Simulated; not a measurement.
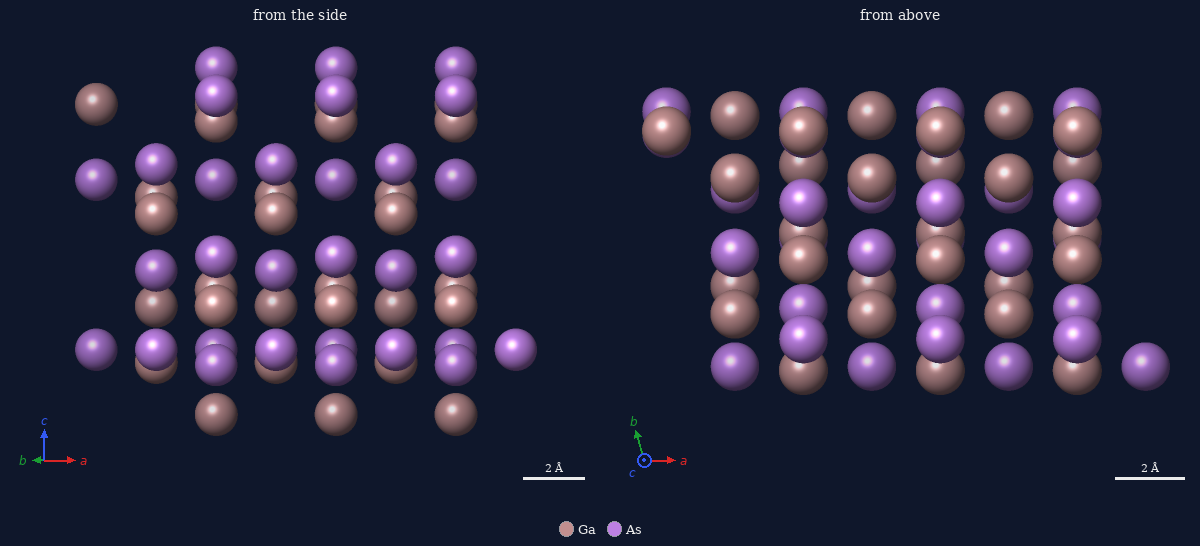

A spheres-only picture of a periodic slab, seen from the side and from above. The surface normal points up in side views; the vacuum is left out. 3×1 cells are drawn in the plane, with atoms at the edges repeated.

The cell holds 8 Ga, 8 As. The slab was cut from bulk GaAs (P6_3mc).

### What do the upper and lower surfaces expose?

The top face ends in As, the bottom face in Ga. The faces differ, so the slab can carry a dipole.

### How thick is it?

About 12 Å from the lowest to the highest atom.

### On which plane does the slab lie?

(1 0 1).

Method used: DFT PBEsol, scalar-relativistic, plane waves, PAW. It ran with a 420 eV plane-wave basis, a 9×5×1 grid in reciprocal space, Gaussian smearing of 0.05 eV, no spin polarisation.

### How large is the work function at the top and at the bottom?

5.42 eV at the top and 4.05 eV at the bottom.

The starting point was a structure based on an entry of the Materials Project, from which, or from its relaxed cell, a slab was cut. The atoms were relaxed in a fixed cell with the program, DFT PBEsol, scalar-relativistic, plane waves, PAW.

Run time: the PBEsol relaxation behind this (16 atoms in its input) took 37 min on 2 threads of Intel Xeon at 2.5 GHz (Skylake/Cascade Lake), with a peak memory of 2.6 GiB. Command: `dft run input.yaml --threads 2 --pin off --max-ram 5120MiB --backend cpu --events-out ev --progress --plain --runs-dir out`. The host was shared with other jobs. The program was a development build.
